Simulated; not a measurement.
## BC₃₀: nudged elastic band (part 1 of 3)

The run: nudged elastic band of BC₃₀ (defect cell, 31 atoms in the cell). Method and program: DFT PBE+D3(BJ), scalar-relativistic, plane waves, PAW, no spin polarisation.

The structure derives from a Materials Project entry. It belongs to a series of runs on one base structure; here: climbing-image band for the jump of B by 1.10 A.

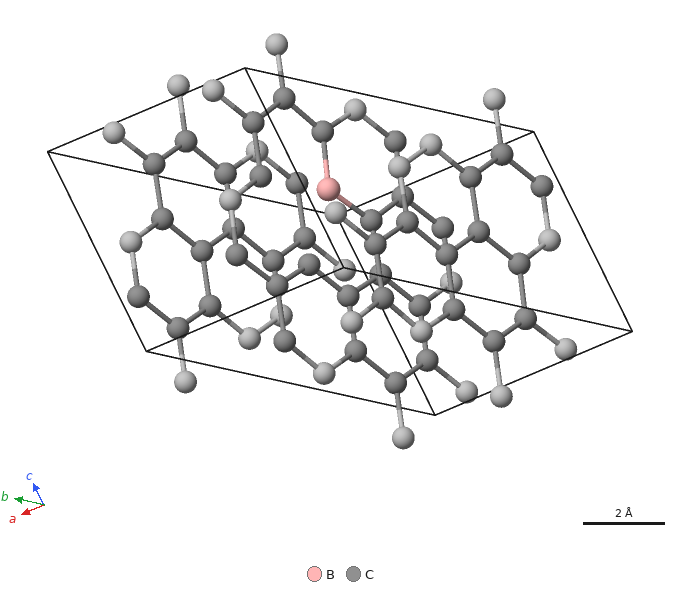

Fig. 1: The input geometry (ball-and-stick view of the cell of the calculation, seen at an oblique angle; neighbours outside the cell are drawn fainter). Near neighbours in the crystal (not all of them lie inside the picture): B has 2 C at 1.51 Å; C has 3 C at 1.40 to 1.45 Å; C has 2 C at 1.40 Å; C has 1 B at 1.51 Å and 2 C at 1.40 to 1.43 Å.

**Key numbers**

| quantity | value |
| --- | --- |
| outcome | converged |
| barrier, forward | 0.357 eV |
| barrier, backward | 0.357 eV |
| electrons treated | 123 |
| hardware | 4 threads of Arm Neoverse V1, 24 GiB of memory available, shared host |
| wall time | 17 min (CPU time 47 min) |
| peak memory | 4 GiB |

**Notes**

The order of the saddle point was not checked.

**The input**
```yaml
crystal:
  lattice:
    - [0.0, 0.0, 7.1348525476]
    - [-4.9294762873, 4.2690516923, 3.5674262738]
    - [-4.9294762874, -4.2690516922, 3.5674262738]
  atoms:
    - { symbol: B, position: [0.375, 0.5603005234, 0.6896994766] }
    - { symbol: C, position: [0.875, 0.5408066198, 0.7091933802] }
    - { symbol: C, position: [0.2478549097, 0.9167819384, 0.5875082423] }
    - { symbol: C, position: [0.7497710019, 0.9149216176, 0.5855363786] }
    - { symbol: C, position: [0.1258496294, 0.2889989338, 0.4593018075] }
    - { symbol: C, position: [0.628683093, 0.2861306785, 0.4565031355] }
    - { symbol: C, position: [0.0002289981, 0.6644636214, 0.3350783824] }
    - { symbol: C, position: [0.5021450903, 0.6624917577, 0.3332180616] }
    - { symbol: C, position: [0.375, 0.0427370357, 0.2072629643] }
    - { symbol: C, position: [0.875, 0.0410631947, 0.2089368053] }
    - { symbol: C, position: [0.2501858753, 0.4197350136, 0.0798932358] }
    - { symbol: C, position: [0.7498807177, 0.416858636, 0.0833799286] }
    - { symbol: C, position: [0.121316907, 0.7934968645, 0.9638693215] }
    - { symbol: C, position: [0.6241503706, 0.7906981925, 0.9610010662] }
    - { symbol: C, position: [1.0001192823, 0.1666200714, 0.833141364] }
    - { symbol: C, position: [0.4998141247, 0.1701067642, 0.8302649864] }
    - { symbol: C, position: [0.5028277255, 0.3350802314, 0.6592643175] }
    - { symbol: C, position: [0.0005986833, 0.3322652065, 0.6665374269] }
    - { symbol: C, position: [0.875, 0.7065616051, 0.5434383949] }
    - { symbol: C, position: [0.2521998822, 0.0763848942, 0.4192153413] }
    - { symbol: C, position: [0.7511464056, 0.0807989914, 0.4169081974] }
    - { symbol: C, position: [0.1260308918, 0.4568902029, 0.2910480136] }
    - { symbol: C, position: [0.6246755174, 0.457287921, 0.2933610441] }
    - { symbol: C, position: [0.4978001178, 0.8307846587, 0.1736151058] }
    - { symbol: C, position: [-0.0011464056, 0.8330918026, 0.1692010086] }
    - { symbol: C, position: [0.375, 0.2091550401, 0.0408449599] }
    - { symbol: C, position: [0.875, 0.2073654518, 0.0426345482] }
    - { symbol: C, position: [0.2471722745, 0.5907356825, 0.9149197686] }
    - { symbol: C, position: [0.7494013167, 0.5834625731, 0.9177347935] }
    - { symbol: C, position: [0.1253244826, 0.9566389559, 0.792712079] }
    - { symbol: C, position: [0.6239691082, 0.9589519864, 0.7931097971] }
basis:
  ecutwfc: 420
  xc_grid: 2
kpoints:
  mp_grid: { grid: [4, 4, 4], shift: [0.0, 0.0, 0.0] }
hamiltonian:
  xc: pbe
  dispersion: d3bj
scf:
  occupations: { method: gaussian, width: 0.1 }
output:
  forces: true
neb:
  images: 5
  f_tol: 0.05
  max_iterations: 70
  order_check: false
  final_atoms:
    - { symbol: B, position: [0.375, 0.6896992776, 0.5603007224] }
    - { symbol: C, position: [0.875, 0.5434383886, 0.7065616114] }
    - { symbol: C, position: [0.2471722451, 0.9149197512, 0.5907357586] }
    - { symbol: C, position: [0.7494013373, 0.9177347428, 0.5834625826] }
    - { symbol: C, position: [0.1260309363, 0.2910479487, 0.4568901788] }
    - { symbol: C, position: [0.6246756306, 0.2933609271, 0.4572878116] }
    - { symbol: C, position: [0.0005986627, 0.6665374174, 0.3322652572] }
    - { symbol: C, position: [0.5028277549, 0.6592642414, 0.3350802488] }
    - { symbol: C, position: [0.375, 0.040844971, 0.209155029] }
    - { symbol: C, position: [0.875, 0.0426345714, 0.2073654286] }
    - { symbol: C, position: [0.2521998318, 0.4192154362, 0.0763849003] }
    - { symbol: C, position: [0.7511464393, 0.4169081787, 0.0807989427] }
    - { symbol: C, position: [0.1253243694, 0.7927121884, 0.9566390729] }
    - { symbol: C, position: [0.6239690637, 0.7931098212, 0.9589520513] }
    - { symbol: C, position: [0.9988535607, 0.1692010573, 0.8330918213] }
    - { symbol: C, position: [0.4978001682, 0.1736150997, 0.8307845638] }
    - { symbol: C, position: [0.5021451296, 0.3332181283, 0.6624916125] }
    - { symbol: C, position: [0.0002289997, 0.3350783588, 0.6644636418] }
    - { symbol: C, position: [0.875, 0.7091933432, 0.5408066568] }
    - { symbol: C, position: [0.2501859091, 0.07989319, 0.4197349919] }
    - { symbol: C, position: [0.7498807676, 0.0833798812, 0.4168585836] }
    - { symbol: C, position: [0.1258496464, 0.4593018093, 0.2889988979] }
    - { symbol: C, position: [0.6286831729, 0.4565030844, 0.2861305698] }
    - { symbol: C, position: [0.4998140909, 0.8302650081, 0.17010681] }
    - { symbol: C, position: [0.0001192324, 0.8331414164, 0.1666201188] }
    - { symbol: C, position: [0.375, 0.2072630068, 0.0427369932] }
    - { symbol: C, position: [0.875, 0.2089368101, 0.0410631899] }
    - { symbol: C, position: [0.2478548704, 0.5875083875, 0.9167818717] }
    - { symbol: C, position: [0.7497710003, 0.5855363582, 0.9149216412] }
    - { symbol: C, position: [0.1213168271, 0.9638694302, 0.7934969156] }
    - { symbol: C, position: [0.6241503536, 0.9610011021, 0.7906981907] }
```

Run as:
```bash
dft run input.yaml --threads 4 --pin off --max-ram 8192MiB --backend cpu --events-out ev --progress --plain --runs-dir out
```

**Log**
```
Warning: neb: disabling space-group detection — the band's intermediate images generally break the endpoint symmetry, so no spatial operation reduces the k-mesh or symmetrises the density, except that a semilocal band can use its path's symmetry ahead of convergence; time reversal is kept, so that k and −k are solved as one point where they differ and the mesh holds both, and exact exchange and, on two spinor components, a DFT+U term hold to it where the run has them: on two components no moment then forms, and a state that bears one, which a typed moment (crystal.atoms[].spin; refused beside efield: under a hybrid functional) reaches, can lie lower, under hf by electronvolts; crystal.symmetry.detect: false (a key that needs symmetry detection or time reversal refuses this as the deck is read) with time_reversal: false beside it drops time reversal too
Engine: dft, aarch64-unknown-linux-gnu
Pseudopotentials: kind: paw
Pseudopotential: B, paw, valence charge 3, recommended cutoff 420 eV (normal), B.paw
Pseudopotential: C, paw, valence charge 4, recommended cutoff 420 eV (normal), C.paw
Functional definition: PBE
  parameter kappa = 0.804
  parameter beta = 0.06672455060314922
  exchange = pbe_x(kappa = kappa, mu = beta*pi^2/3)
  correlation = pbe_c(beta = beta)
parallel-image band execution: 4 concurrent image workers
NEB image 0
Crystal: 31 atoms, lattice volume = 300.294 Å³
Basis set: ecut = 420 eV, 5865 PW (Γ), exchange–correlation on 96×100×100 points (8 copies of the dense FFT grid, shifted against one another)
Bands: 93, of which v1, the nominal top of the filled ones, is band 62 counted from 1 (61 counted from 0)
Symmetry: 1 space group operations
k-points: 36 of 64 (time reversal used)
Non-local potential: B, projectors of the file, l = 0: 2, l = 1: 2, l = 2: 1
Non-local potential: C, projectors of the file, l = 0: 2, l = 1: 2, l = 2: 1
PAW form: soft (Blöchl's): semilocal exchange-correlation on the pseudo side does not see the compensation charge
PAW one-centre angular grid: B, 110 points (default); XC on 64 Gauss nodes
PAW one-centre angular grid: C, 110 points (default); XC on 64 Gauss nodes
Initial density: superposition of atomic densities (neutral atoms: chi_scale 0, normalization atom), corrected by the library's trained network
Initial wavefunctions: pseudopotential atomic-orbital guess
Functional: x = pbe(κ = 0.804, μ = 0.2195149727645171), c = pbe(β = 0.06672455060314922)
SCF iter   1: F=—  HF=-7681.933668 eV  |F-HF|=—  |Δ(HF+E_count)|=         —  Δρ=1.13e-2  dr2=7.05e-1  ethr=1.77e-3  ⟨swp⟩=9.2  Hψ=18494  notcnv=0  defer=478
preconditioner: auto → LDOS  [metal: Δε(μ)=0.059 eV  Ē_g=14.888 eV  σ=0.100 eV  W_gap=0.30  n_scr=66 (ndim 8)  ℏωp=23.8 eV  f_vac=0.043  D(μ)=4.68/eV (n_scr^D=16)  β→1.0]
SCF iter   2: F=—  HF=-7681.906495 eV  |F-HF|=—  |Δ(HF+E_count)|=   2.72e-2  Δρ=1.20e-2  dr2=4.80e-1  ethr=5.73e-4  ⟨swp⟩=2.0  Hψ=4589  notcnv=0  defer=797
SCF iter   3: F=—  HF=-7681.856954 eV  |F-HF|=—  |Δ(HF+E_count)|=   4.95e-2  Δρ=1.44e-3  dr2=4.87e-3  ethr=3.91e-4  ⟨swp⟩=1.9  Hψ=2630  notcnv=0  defer=797
SCF iter   4: F=—  HF=-7681.855865 eV  |F-HF|=—  |Δ(HF+E_count)|=   1.09e-3  Δρ=8.99e-4  dr2=2.26e-3  ethr=3.96e-6  ⟨swp⟩=2.0  Hψ=4952  notcnv=0  defer=739
SCF iter   5: F=—  HF=-7681.855376 eV  |F-HF|=—  |Δ(HF+E_count)|=   4.88e-4  Δρ=2.60e-4  dr2=2.04e-4  ethr=1.84e-6  ⟨swp⟩=2.0  Hψ=4285  notcnv=0  defer=739
SCF iter   6: F=—  HF=-7681.855383 eV  |F-HF|=—  |Δ(HF+E_count)|=   6.52e-6  Δρ=8.56e-5  dr2=2.57e-5  ethr=1.65e-7  ⟨swp⟩=2.0  Hψ=4710  notcnv=0  defer=739
SCF iter   7: F=—  HF=-7681.855230 eV  |F-HF|=—  |Δ(HF+E_count)|=   1.53e-4  Δρ=4.31e-5  dr2=7.36e-6  ethr=2.09e-8  ⟨swp⟩=2.0  Hψ=4740  notcnv=0  defer=642
SCF iter   8: F=—  HF=-7681.855230 eV  |F-HF|=—  |Δ(HF+E_count)|=   2.97e-7  Δρ=1.93e-5  dr2=1.68e-6  ethr=5.99e-9  ⟨swp⟩=2.0  Hψ=4328  notcnv=0  defer=642
SCF iter   9: F=—  HF=-7681.855230 eV  |F-HF|=—  |Δ(HF+E_count)|=   2.28e-7  Δρ=8.62e-6  dr2=4.25e-7  ethr=1.37e-9  ⟨swp⟩=2.0  Hψ=4239  notcnv=0  defer=642
SCF iter  10: F=-7681.855229 eV  HF=-7681.855230 eV  |F-HF|=5.82e-8  |Δ(HF+E_count)|=   3.94e-8  Δρ=4.23e-6  dr2=9.28e-8  ethr=8.13e-11  ⟨swp⟩=3.0  Hψ=11314  notcnv=0
SCF 1 converged in 10 iterations: F = -7681.855229 eV  dr2 = 9.28e-8
  greatest PAW one-centre occupation: 0.682 electrons in one spin orbital (limit 2), on the C atom at site 12 (counted from 0), in its partial waves of l = 0
NSCF: frozen V_eff on 36 k-points
NEB image 6
SCF iter   1: F=—  HF=-7681.933709 eV  |F-HF|=—  |Δ(HF+E_count)|=         —  Δρ=1.13e-2  dr2=7.05e-1  ethr=1.77e-3  ⟨swp⟩=9.3  Hψ=18611  notcnv=0  defer=472
SCF iter   2: F=—  HF=-7681.906488 eV  |F-HF|=—  |Δ(HF+E_count)|=   2.72e-2  Δρ=1.20e-2  dr2=4.80e-1  ethr=5.73e-4  ⟨swp⟩=2.0  Hψ=4582  notcnv=0  defer=798
SCF iter   3: F=—  HF=-7681.857015 eV  |F-HF|=—  |Δ(HF+E_count)|=   4.95e-2  Δρ=1.43e-3  dr2=4.84e-3  ethr=3.90e-4  ⟨swp⟩=1.9  Hψ=2609  notcnv=0  defer=798
SCF iter   4: F=—  HF=-7681.855886 eV  |F-HF|=—  |Δ(HF+E_count)|=   1.13e-3  Δρ=9.15e-4  dr2=2.34e-3  ethr=3.94e-6  ⟨swp⟩=2.0  Hψ=4964  notcnv=0  defer=738
SCF iter   5: F=—  HF=-7681.855382 eV  |F-HF|=—  |Δ(HF+E_count)|=   5.04e-4  Δρ=2.67e-4  dr2=2.13e-4  ethr=1.90e-6  ⟨swp⟩=2.0  Hψ=4257  notcnv=0  defer=738
SCF iter   6: F=—  HF=-7681.855386 eV  |F-HF|=—  |Δ(HF+E_count)|=   4.31e-6  Δρ=8.67e-5  dr2=2.62e-5  ethr=1.73e-7  ⟨swp⟩=2.0  Hψ=4710  notcnv=0  defer=738
SCF iter   7: F=—  HF=-7681.855230 eV  |F-HF|=—  |Δ(HF+E_count)|=   1.56e-4  Δρ=4.40e-5  dr2=7.57e-6  ethr=2.13e-8  ⟨swp⟩=2.0  Hψ=4665  notcnv=0  defer=651
SCF iter   8: F=—  HF=-7681.855230 eV  |F-HF|=—  |Δ(HF+E_count)|=   3.13e-7  Δρ=1.96e-5  dr2=1.73e-6  ethr=6.16e-9  ⟨swp⟩=2.0  Hψ=4390  notcnv=0  defer=651
SCF iter   9: F=—  HF=-7681.855230 eV  |F-HF|=—  |Δ(HF+E_count)|=   2.35e-7  Δρ=8.70e-6  dr2=4.31e-7  ethr=1.40e-9  ⟨swp⟩=2.0  Hψ=4259  notcnv=0  defer=646
SCF iter  10: F=-7681.855229 eV  HF=-7681.855230 eV  |F-HF|=5.88e-8  |Δ(HF+E_count)|=   4.01e-8  Δρ=4.24e-6  dr2=9.36e-8  ethr=8.13e-11  ⟨swp⟩=2.9  Hψ=11261  notcnv=0
SCF 2 converged in 10 iterations: F = -7681.855229 eV  dr2 = 9.36e-8
[... from here on the iterations of each SCF are left out, up to the last one ...]
NSCF: frozen V_eff on 36 k-points
NEB end point (image 0): max|allowed force component| = 1.180e-2 eV/Å (the criterion of neb.relax_end_points is 1.000e-2)
NEB end point (image 6): max|allowed force component| = 1.183e-2 eV/Å (the criterion of neb.relax_end_points is 1.000e-2)
NEB image 1
preconditioner: auto → LDOS  [metal: Δε(μ)=0.025 eV  Ē_g=14.870 eV  σ=0.100 eV  W_gap=0.14  n_scr=66 (ndim 8)  ℏωp=23.8 eV  f_vac=0.042  D(μ)=5.61/eV (n_scr^D=34)  β→1.0]
SCF 3 converged in 11 iterations: F = -7681.656574 eV  dr2 = 4.22e-8
NEB image 2
preconditioner: auto → LDOS  [metal: Δε(μ)=0.019 eV  Ē_g=14.860 eV  σ=0.100 eV  W_gap=0.11  n_scr=66 (ndim 8)  ℏωp=23.8 eV  f_vac=0.041  D(μ)=5.69/eV (n_scr^D=34)  β→1.0]
SCF 4 converged in 12 iterations: F = -7681.320252 eV  dr2 = 8.23e-8
NEB image 3
preconditioner: auto → LDOS  [metal: Δε(μ)=0.014 eV  Ē_g=14.855 eV  σ=0.100 eV  W_gap=0.08  n_scr=66 (ndim 8)  ℏωp=23.8 eV  f_vac=0.041  D(μ)=5.54/eV (n_scr^D=26)  β→1.0]
SCF 5 converged in 10 iterations: F = -7681.169919 eV  dr2 = 7.66e-8
NEB image 4
preconditioner: auto → LDOS  [metal: Δε(μ)=0.019 eV  Ē_g=14.859 eV  σ=0.100 eV  W_gap=0.11  n_scr=66 (ndim 8)  ℏωp=23.8 eV  f_vac=0.041  D(μ)=5.69/eV (n_scr^D=34)  β→1.0]
SCF 6 converged in 12 iterations: F = -7681.320250 eV  dr2 = 8.23e-8
NEB image 5
preconditioner: auto → LDOS  [metal: Δε(μ)=0.025 eV  Ē_g=14.871 eV  σ=0.100 eV  W_gap=0.14  n_scr=66 (ndim 8)  ℏωp=23.8 eV  f_vac=0.042  D(μ)=5.61/eV (n_scr^D=34)  β→1.0]
SCF 7 converged in 11 iterations: F = -7681.656573 eV  dr2 = 4.02e-8
NEB iter   1: max|band force component| = 1.867e0 eV/Å  barrier→ = 0.6853 eV  barrier← = 0.6853 eV  Δτ_max = 0.0411 Å  (76 SCF iters)
NEB image 1
Initial density: handed on by an earlier stage of this run
Initial wavefunctions: those handed on with the density
preconditioner: auto → LDOS  [metal: Δε(μ)=0.005 eV  Ē_g=14.817 eV  σ=0.100 eV  W_gap=0.03  n_scr=66 (ndim 8)  ℏωp=23.8 eV  f_vac=0.047  D(μ)=9.29/eV (n_scr^D=66)  β→1.0]
SCF 8 converged in 9 iterations: F = -7681.737086 eV  dr2 = 6.59e-8
NEB image 2
preconditioner: auto → LDOS  [metal: Δε(μ)=0.022 eV  Ē_g=14.792 eV  σ=0.100 eV  W_gap=0.13  n_scr=66 (ndim 8)  ℏωp=23.8 eV  f_vac=0.046  D(μ)=9.22/eV (n_scr^D=66)  β→1.0]
SCF 9 converged in 11 iterations: F = -7681.523154 eV  dr2 = 3.71e-8
NEB image 3
preconditioner: auto → LDOS  [metal: Δε(μ)=0.011 eV  Ē_g=14.797 eV  σ=0.100 eV  W_gap=0.06  n_scr=66 (ndim 8)  ℏωp=23.8 eV  f_vac=0.045  D(μ)=8.99/eV (n_scr^D=66)  β→1.0]
SCF 10 converged in 9 iterations: F = -7681.421075 eV  dr2 = 4.29e-8
NEB image 4
SCF 11 converged in 11 iterations: F = -7681.523152 eV  dr2 = 3.79e-8
NEB image 5
SCF 12 converged in 9 iterations: F = -7681.737084 eV  dr2 = 6.59e-8
NEB iter   2: max|band force component| = 8.819e-1 eV/Å  barrier→ = 0.4342 eV  barrier← = 0.4342 eV  Δτ_max = 0.0415 Å  (49 SCF iters)
NEB image 1
preconditioner: auto → LDOS  [metal: Δε(μ)=0.011 eV  Ē_g=14.812 eV  σ=0.100 eV  W_gap=0.06  n_scr=66 (ndim 8)  ℏωp=23.8 eV  f_vac=0.047  D(μ)=9.29/eV (n_scr^D=66)  β→1.0]
SCF 13 converged in 9 iterations: F = -7681.758331 eV  dr2 = 3.16e-8
NEB image 2
preconditioner: auto → LDOS  [metal: Δε(μ)=0.022 eV  Ē_g=14.779 eV  σ=0.100 eV  W_gap=0.12  n_scr=66 (ndim 8)  ℏωp=23.8 eV  f_vac=0.046  D(μ)=8.29/eV (n_scr^D=58)  β→1.0]
SCF 14 converged in 11 iterations: F = -7681.586066 eV  dr2 = 6.15e-8
NEB image 3
preconditioner: auto → LDOS  [metal: Δε(μ)=0.015 eV  Ē_g=14.765 eV  σ=0.100 eV  W_gap=0.08  n_scr=66 (ndim 8)  ℏωp=23.8 eV  f_vac=0.045  D(μ)=7.25/eV (n_scr^D=50)  β→1.0]
SCF 15 converged in 9 iterations: F = -7681.496034 eV  dr2 = 5.70e-8
NEB image 4
SCF 16 converged in 11 iterations: F = -7681.586064 eV  dr2 = 6.15e-8
NEB image 5
SCF 17 converged in 9 iterations: F = -7681.758329 eV  dr2 = 3.17e-8
NEB iter   3: max|band force component| = 1.359e-1 eV/Å  barrier→ = 0.3592 eV  barrier← = 0.3592 eV  CI = image 3  Δτ_max = 0.0039 Å  (49 SCF iters)
```
